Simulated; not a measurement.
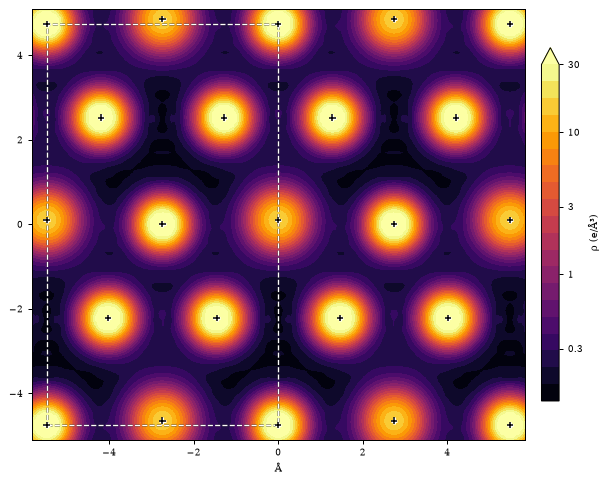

The valence electron density on a plane through atoms (crosses mark nuclei in the plane).

Theory: DFT r2SCAN, scalar-relativistic, plane waves, PAW.

Candidates:
A. AlGaN2, a = 3.19 Å, b = 3.19 Å, c = 4.29 Å, α = 90.00°, β = 90.00°, γ = 90.00°. Space group P-4m2; a structure from a database of computed crystals, not necessarily the ambient phase; changed on purpose from its base cell (strain +0.015 along x and y, -0.030 along z, atoms carried along).
B. Cu3Sn, a = 5.48 Å, b = 4.31 Å, c = 9.50 Å, α = 90.00°, β = 90.00°, γ = 90.00°. Space group P6₃/mmc; a cell that goes back to a database of computed crystals (as listed there, or changed since), not necessarily the ambient phase; computed without spin polarisation.

**Which candidate gave the map?**

Candidate B: Cu3Sn on the (010) plane of the calculation cell, which holds Cu and Sn. Cu–Cu (2.56 Å): ρ at the midpoint is about 0.26 e/Å³. Cu–Sn (2.74 Å): ρ at the midpoint is about 0.28 e/Å³.

Of two timed runs behind this (r2SCAN single point; inputs of 4 to 16 atoms), the shorter took 22 s of wall time and the longer 5.2 min, on 1 to 2 threads of Intel Xeon at 2.5 GHz (Skylake/Cascade Lake). The hosts were shared, so the times are rough. The program was a development build.
